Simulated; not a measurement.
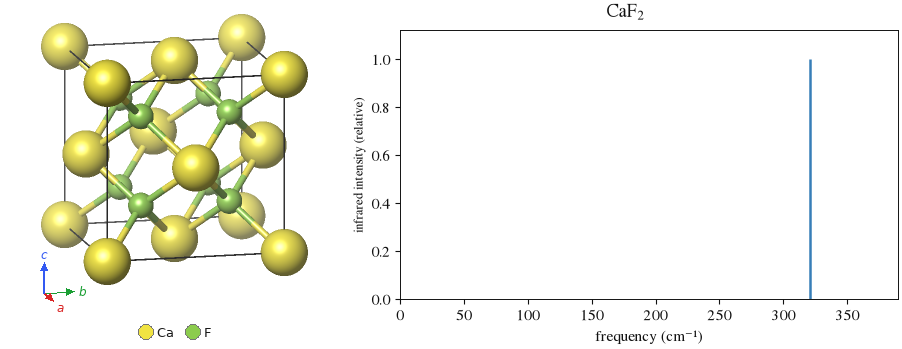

The plot gives the computed infrared spectrum of the zone-centre phonons for CaF₂, space group Fm-3m (No. 225). The spectrum is scaled to its strongest line. These are zero-field (TO) frequencies; inactive modes don't show. The conventional cell is drawn beside the plot.

Starting cell:
```xyz
3
Lattice="0.0000 2.6101 2.6101 2.6101 0.0000 2.6101 2.6101 2.6101 0.0000" Properties=species:S:1:pos:R:3 pbc="T T T"
Ca    0.0000    0.0000    0.0000
F     1.3051    1.3051    1.3051
F     3.9152    3.9152    3.9152
```

Method: infrared-active and silent optical phonons at the zone centre of an insulator with atoms at rest in the given cell, intensity summed over the level, zero macroscopic field, imaginary frequencies are negative; PAW. Level: LDA, no spin polarisation.

wave cutoff 420 eV; k mesh 8×8×8; occupations fixed; pressure 7 GPa.

**Which are the strongest infrared lines?**

The strongest infrared line is at 321.2 cm⁻¹, the only infrared-active level.

Cost: the LDA phonon run behind this took 25 s of wall time on one thread of Intel Xeon Platinum 8375C (Ice Lake), with a peak memory of 0.53 GiB. The host was shared, so the time is rough. The program was a development build.
